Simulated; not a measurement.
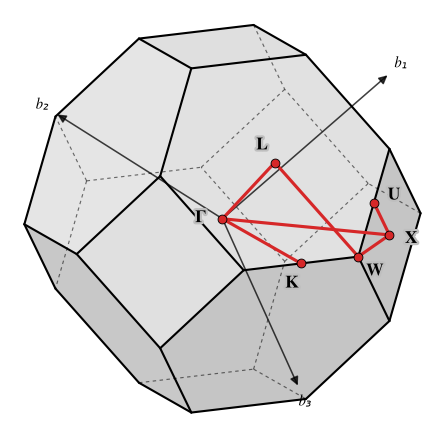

The figure shows the first Brillouin zone with its special points and a band path. Crystal: ZnO, a calculation's input that goes back to an entry of the Crystallography Open Database (an earlier step may have relaxed or displaced it). The drawing is computed from the coordinates (standard cell, symmetry found to 0.002 Å).

Labels and path follow the convention of Hinuma et al. (2017), as computed by seekpath; the arrows show the directions of the reciprocal primitive vectors b₁, b₂, b₃.

> What lattice type do the shape and the labels point to?

A face-centred cubic lattice (cF; extended symbol cF2). The zone is a truncated octahedron in its combinatorial type: 14 faces (6 with 4 edges, 8 with 6 edges), 36 edges, 24 vertices.

> Write the standard path through the labelled points.

Γ–X–U | K–Γ–L–W–X

Run time: the PBEsol single point behind this (2 atoms in its input) took 6.1 s of wall time on one thread of Arm Neoverse N1. The host was shared, so the time is rough. The program was a development build.
